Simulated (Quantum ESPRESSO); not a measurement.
**SnSe: 7 runs along one coordinate**

System: SnSe (Pnma, 8 atoms in the cell).
Method: Kohn-Sham DFT of a periodic cell, PBE, SSSP 1.3 efficiency PBE, no spin polarisation (Quantum ESPRESSO 7.5).

The 7 runs differ only in the geometry, by an even scaling of the cell at fixed fractional positions. The structure derives from an entry of the Crystallography Open Database.

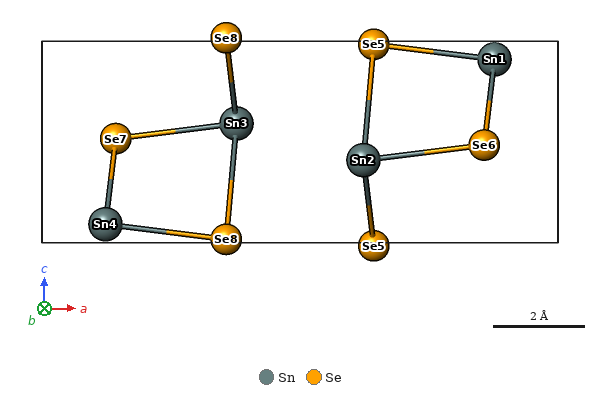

Figure 1. The structure of run 4 (ball-and-stick view of the cell of the calculation, along the b axis; atoms are numbered from 1 in the order of the input). An atom can appear more than once, as a periodic image.

**Input of run 4**
```
&CONTROL
  calculation = 'scf'
  prefix = 'pwscf'
  outdir = './tmp'
  pseudo_dir = './pseudo'
  tstress = .true.
  disk_io = 'nowf'
/
&SYSTEM
  ibrav = 0
  nat = 8
  ntyp = 2
  ecutwfc = 60
  ecutrho = 480
  nbnd = 52
  occupations = 'smearing'
  smearing = 'fd'
  degauss = 0.00367493
/
&ELECTRONS
  conv_thr = 1.6d-09
  electron_maxstep = 120
  mixing_beta = 0.5
/
ATOMIC_SPECIES
Sn   118.7100 Sn_pbe_v1.uspp.F.UPF
Se    78.9710 Se_pbe_v1.uspp.F.UPF
CELL_PARAMETERS angstrom
  11.4200000000    0.0000000000    0.0000000000
   0.0000000000    4.1900000000    0.0000000000
   0.0000000000    0.0000000000    4.4600000000
ATOMIC_POSITIONS crystal
Sn     0.8770000000    0.7500000000    0.9090000000
Sn     0.6230000000    0.2500000000    0.4090000000
Sn     0.3770000000    0.7500000000    0.5910000000
Sn     0.1230000000    0.2500000000    0.0910000000
Se     0.6430000000    0.7500000000    0.9840000000
Se     0.8570000000    0.2500000000    0.4840000000
Se     0.1430000000    0.7500000000    0.5160000000
Se     0.3570000000    0.2500000000    0.0160000000
K_POINTS automatic
3 6 6 0 0 0
```

Command:
```bash
OMP_NUM_THREADS=1 mpirun -n 2 pw.x -nk 2 -in pw.in > pw.out
```

Run 5 differs from it as follows:
```diff
-  11.4200000000    0.0000000000    0.0000000000
-   0.0000000000    4.1900000000    0.0000000000
-   0.0000000000    0.0000000000    4.4600000000
+  11.4956313432    0.0000000000    0.0000000000
+   0.0000000000    4.2177491531    0.0000000000
+   0.0000000000    0.0000000000    4.4895372846
```

**Results, with one run withheld**

```csv
run,volume per atom (Å³),"free energy per atom, from the lowest run given (meV)",pressure (GPa),gap on the mesh (eV)
1,25.076,53.02,6.51,0.53
2,25.609,33.80,5.01,0.53
3,26.143,19.34,3.65,0.53
4,26.676,9.16,2.44,0.54
5,27.210,?,?,?
6,27.743,0.00,0.35,0.56
7,28.277,0.30,−0.55,0.58
```

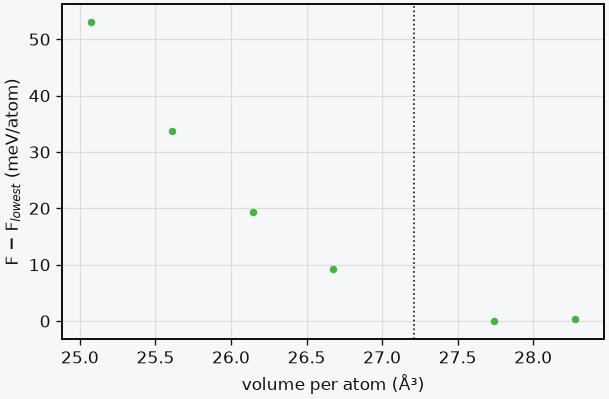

Figure 2. Free energy per atom of the runs given; the dotted line marks run 5.

Fit the runs given and predict run 5.

A cubic polynomial in V^(−2/3) (the Birch–Murnaghan form), fitted to the 6 runs given, misses them by at most 0.01 meV per atom. With x = V^(−2/3) − 0.11237 Å⁻², it reads F = 11.245 + 6059.9 x + 8.0506e+05 x² + 1.4803e+06 x³ (meV per atom). At run 5 it gives 2.84 meV per atom, and the run itself gives 2.84. The slope of the fit gives a pressure −dF/dV of 1.36 GPa there, and the run prints 1.34 GPa. The fit has its minimum at 27.955 Å³ per atom, where V d²F/dV² gives 47.3 GPa. Cell shape and fractional positions are held, so this is the stiffness under even scaling; the relaxed bulk modulus wasn't computed and can be far lower in a crystal of layers, chains or molecules like this one. The gap on the mesh lies between 0.53 eV (run 2) and 0.58 eV (run 7); run 5 has 0.55 eV. These are gaps of this functional on this mesh, which can miss the band edges; they aren't the measured gap.

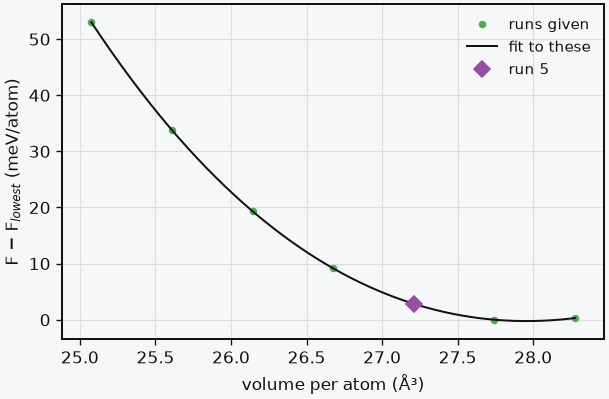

Figure 3. The fit and the withheld run.

**Some lines of the output (run 5)**
```
[...]
     total energy              =    -826.94725823 Ry
     total energy              =    -827.58902482 Ry
     total energy              =    -827.62634532 Ry
     total energy              =    -827.62733907 Ry
     total energy              =    -827.62746785 Ry
     total energy              =    -827.62752992 Ry
     total energy              =    -827.62753679 Ry
     total energy              =    -827.62753694 Ry
     total energy              =    -827.62753697 Ry
     the Fermi energy is     7.9705 ev
!    total energy              =    -827.62753697 Ry
     The total energy is F=E-TS. E is the sum of the following terms:
     Computing stress (Cartesian axis) and pressure
          total   stress  (Ry/bohr**3)                   (kbar)     P=       13.37
```

Cost: 7 timed runs behind this (PBE single point; inputs of 8 atoms) took 3 to 3.7 min of wall time each (median 3.5 min), on 2 MPI ranks of Intel Xeon Platinum 8488C (Sapphire Rapids). The hosts were shared with other jobs, which can slow a run.
